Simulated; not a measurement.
## Run report: HfSiO4, single-point calculation

HfSiO4 (I4₁/amd, 12 atoms in the cell), computed with DFT, PBE, plane waves, PAW, no spin polarisation.

The structure derives from an entry of the Crystallography Open Database. The geometry comes from this level: r2SCAN (a point of a series of volumes). It belongs to a series of runs on one base structure; here: volume +12%. Figures and captions count atoms from 1; the log counts them from 0 in places.

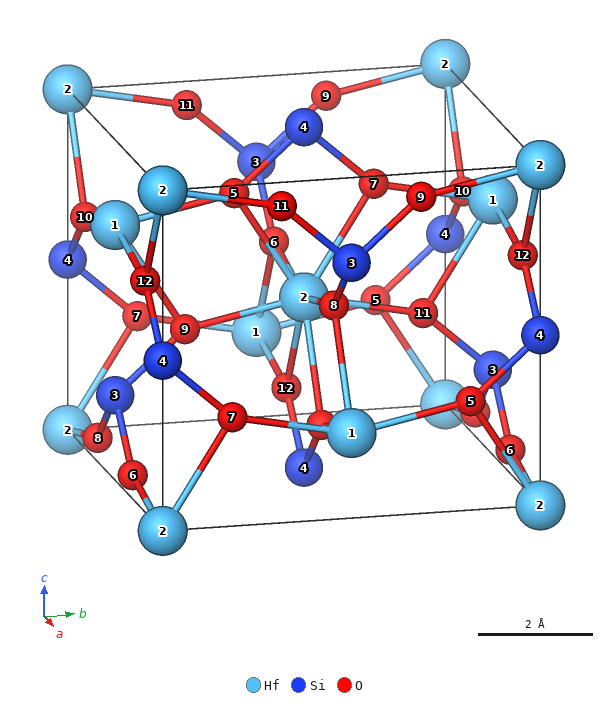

The structure (ball-and-stick view of the cell 2 times as large as that of the calculation, set on its symmetry axes, seen slightly off an axis; atoms are numbered from 1 in the order of the input).

**The input**
```yaml
crystal:
  lattice:
    - [-3.4175160043, 3.4175160043, 3.1007171449]
    - [3.4175160043, -3.4175160043, 3.1007171449]
    - [3.4175160043, 3.4175160043, -3.1007171449]
  atoms:
    - { symbol: Hf, position: [0.75, 0.25, 0.5] }
    - { symbol: Hf, position: [0.0, 0.0, 0.0] }
    - { symbol: Si, position: [0.25, 0.75, 0.5] }
    - { symbol: Si, position: [0.5, 0.5, 0.0] }
    - { symbol: O, position: [0.1352530215, 0.3198800067, 0.8153730148] }
    - { symbol: O, position: [0.0698800067, 0.7545069919, 0.6846269852] }
    - { symbol: O, position: [0.5045069919, 0.3198800067, 0.1846269852] }
    - { symbol: O, position: [0.0698800067, 0.3852530215, 0.3153730148] }
    - { symbol: O, position: [0.6147469785, 0.9301199933, 0.6846269852] }
    - { symbol: O, position: [0.6801199933, 0.8647469785, 0.1846269852] }
    - { symbol: O, position: [0.2454930081, 0.9301199933, 0.3153730148] }
    - { symbol: O, position: [0.6801199933, 0.4954930081, 0.8153730148] }
kpoints:
  mp_grid: { grid: [2, 2, 2] }
hamiltonian:
  xc: pbe
scf:
  occupations: { method: fermi_dirac, width: 0.02 }
  n_extra_bands: 7
output:
  forces: true
  stress: true
  eigenvalues: true
basis:
  ecutwfc: 260
```

Launched with:
```bash
dft run input.yaml --threads 2 --pin off --max-ram 3686MiB --backend cpu --events-out ev --progress --plain --runs-dir out
```

**The program's output**
```
Warning: basis.ecutwfc = 260 eV is below the records' recommended 420 eV, and the density's cutoff is lower with it unless basis.ecutrho_ratio is high enough to keep the records' density cutoff: compare with a run at a higher cutoff
scf.n_extra_bands = 7 over 54 filled bands (N_el = 108.0): the run solves 61 bands
Engine: dft, aarch64-unknown-linux-gnu
Pseudopotentials: kind: paw
Pseudopotential: Hf, paw, valence charge 26, recommended cutoff 420 eV (normal), Hf.paw
Pseudopotential: Si, paw, valence charge 4, recommended cutoff 420 eV (normal), Si.paw
Pseudopotential: O, paw, valence charge 6, recommended cutoff 420 eV (normal), O.paw
Functional definition: PBE
  parameter kappa = 0.804
  parameter beta = 0.06672455060314922
  exchange = pbe_x(kappa = kappa, mu = beta*pi^2/3)
  correlation = pbe_c(beta = beta)
Crystal: 12 atoms, lattice volume = 144.858 Å³
Basis set: ecut = 260 eV, 1385 PW (Γ), exchange–correlation on 64×64×64 points (8 copies of the dense FFT grid, shifted against one another)
Bands: 61, of which v1, the nominal top of the filled ones, is band 54 counted from 1 (53 counted from 0)
Symmetry: 16 space group operations
Space group: I41/amd (ITA 141), of the structure as read, at distance tolerance 5.3e-5 Å
k-points: 4 of 8
Non-local potential: Hf, projectors of the file, l = 0: 3, l = 1: 2, l = 2: 2, l = 3: 3
Non-local potential: Si, projectors of the file, l = 0: 2, l = 1: 2, l = 2: 2
Non-local potential: O, projectors of the file, l = 0: 2, l = 1: 2, l = 2: 1
PAW form: soft (Blöchl's): semilocal exchange-correlation on the pseudo side does not see the compensation charge
PAW one-centre angular grid: Hf, 590 points (default); XC on 64 Gauss nodes
PAW one-centre angular grid: Si, 110 points (default); XC on 64 Gauss nodes
PAW one-centre angular grid: O, 110 points (default); XC on 64 Gauss nodes
Initial density: superposition of atomic densities (neutral atoms: chi_scale 0, normalization atom), corrected by the library's trained network
Initial wavefunctions: pseudopotential atomic-orbital guess
Functional: x = pbe(κ = 0.804, μ = 0.2195149727645171), c = pbe(β = 0.06672455060314922)
SCF iter   1: F=—  HF=-37258.957219 eV  |F-HF|=—  |Δ(HF+E_count)|=         —  Δρ=4.66e-2  dr2=1.01e0  ethr=1.77e-3  ⟨swp⟩=7.0  Hψ=972  notcnv=0
preconditioner: auto → Resta (q_TF=auto, 2.598 Å⁻¹)  ε∞=4.9  [insulator: Δε(μ)=4.561 eV  Ē_g=16.003 eV  σ=0.020 eV  W_gap=1.00  n_scr=42 (ndim 8)  ℏωp=31.5 eV  f_vac=0.064  D(μ)=0.00/eV (n_scr^D=0)  ε∞_Penn≈4.9]
SCF iter   2: F=—  HF=-37258.425962 eV  |F-HF|=—  |Δ(HF+E_count)|=   5.31e-1  Δρ=1.61e-2  dr2=8.41e-2  ethr=9.35e-4  ⟨swp⟩=2.0  Hψ=527  notcnv=0  defer=5
SCF iter   3: F=—  HF=-37258.434897 eV  |F-HF|=—  |Δ(HF+E_count)|=   8.93e-3  Δρ=7.14e-3  dr2=2.08e-2  ethr=7.79e-5  ⟨swp⟩=2.0  Hψ=478  notcnv=0  defer=5
SCF iter   4: F=—  HF=-37258.438248 eV  |F-HF|=—  |Δ(HF+E_count)|=   3.35e-3  Δρ=1.28e-3  dr2=1.57e-3  ethr=1.92e-5  ⟨swp⟩=2.0  Hψ=354  notcnv=0  defer=5
SCF iter   5: F=—  HF=-37258.437883 eV  |F-HF|=—  |Δ(HF+E_count)|=   3.65e-4  Δρ=1.82e-4  dr2=4.10e-5  ethr=1.46e-6  ⟨swp⟩=2.0  Hψ=455  notcnv=0  defer=5
SCF iter   6: F=—  HF=-37258.438807 eV  |F-HF|=—  |Δ(HF+E_count)|=   9.25e-4  Δρ=5.65e-5  dr2=3.90e-6  ethr=3.80e-8  ⟨swp⟩=2.0  Hψ=454  notcnv=0  defer=5
SCF iter   7: F=—  HF=-37258.438808 eV  |F-HF|=—  |Δ(HF+E_count)|=   7.45e-7  Δρ=1.06e-5  dr2=2.07e-7  ethr=3.61e-9  ⟨swp⟩=2.0  Hψ=455  notcnv=0  defer=5
SCF iter   8: F=-37258.438808 eV  HF=-37258.438808 eV  |F-HF|=4.73e-9  |Δ(HF+E_count)|=   1.85e-7  Δρ=2.32e-6  dr2=1.51e-8  ethr=9.26e-11  ⟨swp⟩=9.0  Hψ=872  notcnv=0
SCF 1 converged in 8 iterations: F = -37258.438808 eV  dr2 = 1.51e-8
  greatest PAW one-centre occupation: 0.999 electrons in one spin orbital (limit 2), on the Hf atom at site 1 (counted from 0), in its partial waves of l = 3
SCF converged after 8 iterations
Free energy (F): -37258.438808 eV
Harris-Foulkes:  -37258.438808 eV  (|F-HF|=4.73e-9)
Internal energy: -37258.438808 eV  (E = F + TS)
E sigma→0 (E₀):  -37258.438808 eV
Fermi energy:    10.865857 eV
--- Per-component energies (eV) ---
  E_band       = -462.489360
  E_kinetic    = 2369.750532
  E_local      = -16566.068238  (includes V_loc(G=0)·N_el)
  E_nonlocal   = -2051.570469
  E_hartree    = 7358.492061
  E_xc         = -1311.744579
  E_vxc        = -1393.289325  (∫ρ·V_xc dr)
  E_paw        = -16180.341930  (= ΣΔE_a)
  E_vpaw       = 2461.609504  (= ΣTr[D̂ρ^β])
  E_aug_tail   = 0.107114  (compensation charges beyond the density's cutoff)
  E_ewald      = -10877.063301
  E_smearing   = -0.000000  (= −TS)
  E_closure    = 0.000000  (closes the sum)
  Σ components = -37258.438808   (vs F -37258.438808, Δ=0.00e0)
--- Forces (eV/Å), atoms counted from 1 ---
  atom   1  Hf     0.00000000     0.00000000     0.00000000
  atom   2  Hf    -0.00000000     0.00000000    -0.00000000
  atom   3  Si    -0.00000000    -0.00000000    -0.00000000
  atom   4  Si     0.00000000     0.00000000     0.00000000
  atom   5  O     -0.00000000     0.35533595     0.14085956
  atom   6  O     -0.35533595     0.00000000     0.14085956
  atom   7  O     -0.00000000    -0.35533595     0.14085956
  atom   8  O      0.35533595     0.00000000     0.14085956
  atom   9  O      0.00000000    -0.35533595    -0.14085956
  atom  10  O     -0.35533595     0.00000000    -0.14085956
  atom  11  O      0.00000000     0.35533595    -0.14085956
  atom  12  O      0.35533595     0.00000000    -0.14085956
  max |Σ_I F_I| component: 1.39e-16 eV/Å
--- Stress (GPa, compression-positive) ---
      -16.275108       0.000000       0.000000
        0.000000     -16.275108       0.000000
        0.000000       0.000000     -20.161483
  P = ⅓ Tr σ = -17.5706 GPa (-175.706 kbar)
--- Band table (eV) ---
  k-point 0: bands = ["-53.1805", "-53.1764", "-21.6315", "-21.6315", "-21.5903", "-21.5880", "-21.5337", "-21.5337", "-10.3519", "-9.5072", "-8.8546", "-8.7927", "-8.3899", "-8.3899", "-8.3629", "-8.3629", "-4.3794", "-4.3790", "-4.3762", "-4.3760", "-4.3760", "-4.3744", "-4.3674", "-4.3674", "-4.3669", "-4.3554", "-4.3554", "-4.3440", "-4.3425", "-4.3425", "1.0794", "2.3849", "3.0547", "3.6010", "3.6010", "4.1544", "4.4254", "4.9350", "5.3512", "5.3874", "5.3874", "5.8402", "6.0917", "6.0917", "6.9235", "6.9235", "7.7136", "7.7276", "7.7305", "7.7305", "7.8199", "7.8199", "7.9200", "8.4875", "13.4886", "13.5112", "13.8154", "13.8158", "13.8158", "14.4793", "14.6249"]
  k-point 1: bands = ["-53.1784", "-53.1784", "-21.6291", "-21.6291", "-21.5820", "-21.5820", "-21.5427", "-21.5427", "-9.8184", "-9.8184", "-8.7150", "-8.7150", "-8.5674", "-8.5674", "-8.5000", "-8.5000", "-4.3824", "-4.3824", "-4.3797", "-4.3797", "-4.3706", "-4.3706", "-4.3673", "-4.3673", "-4.3639", "-4.3639", "-4.3520", "-4.3520", "-4.3515", "-4.3515", "2.3523", "2.3523", "3.8881", "3.8881", "3.9815", "3.9815", "4.1655", "4.1655", "5.2456", "5.2456", "5.7461", "5.7461", "6.0006", "6.0006", "6.5982", "6.5982", "7.1579", "7.1579", "7.5635", "7.5635", "7.6293", "7.6293", "7.9122", "7.9122", "13.2719", "13.2719", "14.0945", "14.0945", "14.1467", "14.1467", "15.3117"]
  k-point 2: bands = ["-53.1794", "-53.1773", "-21.6345", "-21.6175", "-21.6150", "-21.5577", "-21.5513", "-21.5271", "-9.7470", "-9.7120", "-9.1442", "-8.8226", "-8.5249", "-8.4583", "-8.4003", "-8.3578", "-4.3815", "-4.3789", "-4.3779", "-4.3725", "-4.3695", "-4.3682", "-4.3653", "-4.3639", "-4.3622", "-4.3552", "-4.3520", "-4.3503", "-4.3416", "-4.3342", "1.7587", "2.3454", "3.4077", "3.6061", "4.3057", "4.4128", "4.4979", "4.7569", "5.2251", "5.5552", "5.7503", "5.9132", "6.0082", "6.1169", "6.4776", "6.4937", "6.7677", "6.9829", "7.2346", "7.4026", "7.5580", "7.7274", "8.2166", "8.2435", "13.4564", "13.5974", "14.1378", "14.2820", "14.3427", "14.7015", "15.0659"]
  k-point 3: bands = ["-53.1784", "-53.1784", "-21.6368", "-21.6368", "-21.5893", "-21.5893", "-21.5248", "-21.5248", "-9.8791", "-9.8791", "-8.9060", "-8.9060", "-8.4653", "-8.4653", "-8.2913", "-8.2913", "-4.3748", "-4.3748", "-4.3745", "-4.3745", "-4.3687", "-4.3687", "-4.3656", "-4.3656", "-4.3653", "-4.3653", "-4.3585", "-4.3585", "-4.3330", "-4.3330", "1.8077", "1.8077", "3.4573", "3.4573", "4.0660", "4.0660", "5.0440", "5.0440", "5.4878", "5.4878", "5.6384", "5.6384", "6.5371", "6.5371", "6.9460", "6.9460", "7.0828", "7.0828", "7.3505", "7.3505", "7.4138", "7.4138", "7.4899", "7.4899", "13.9321", "13.9321", "14.0213", "14.0213", "14.2369", "14.2369", "14.9555"]
```

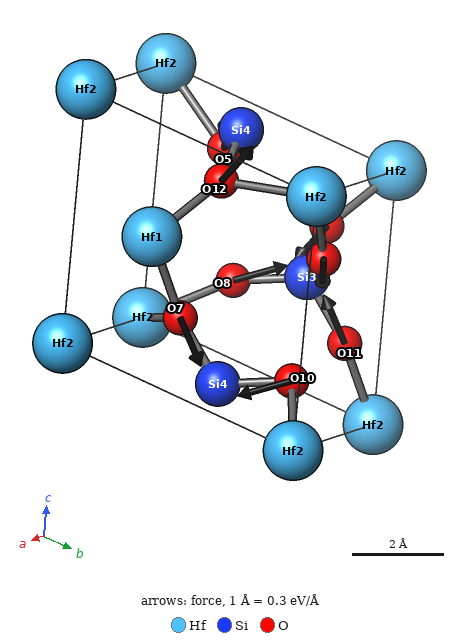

Forces on the atoms as black arrows (ball-and-stick view of the cell of the calculation, seen slightly off an axis; atoms are numbered from 1 in the order of the input). The largest act on all 8 O atoms (0.38 eV/Å). 

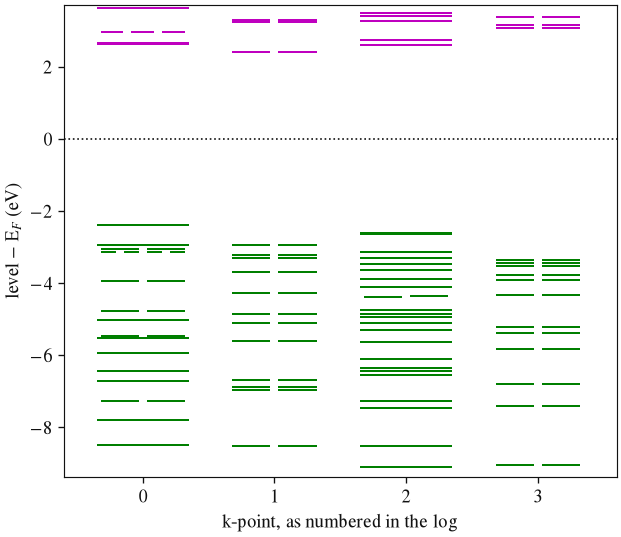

Kohn–Sham levels near the Fermi level (dotted) at the few k-points that the log prints; levels within 0.02 eV of each other stand side by side. Among these points the highest filled and lowest empty levels are 4.78 eV apart, which is the gap on the mesh.

**Key numbers**

| quantity | value |
| --- | --- |
| outcome | converged |
| space group (tolerance 0.01 Å) | I4₁/amd (141) |
| electrons treated | 108 |
| free energy | −37258.4388 eV |
| Fermi energy | 10.866 eV |
| gap on the k-point mesh | 4.78 eV |
| pressure | −17.57 GPa |
| largest force (length of the vector) | 0.382 eV/Å |
| hardware | 2 threads of Arm Neoverse V2, 24 GiB of memory available, shared host |
| wall time | 0.85 s (CPU time 1.6 s) |
| peak memory | 0.34 GiB |

The program warns: the cutoff is below the recommended one. Spin–orbit coupling is left out, which matters for Hf. The k-point mesh may be coarse for a cell of this size, so the results may not be converged.
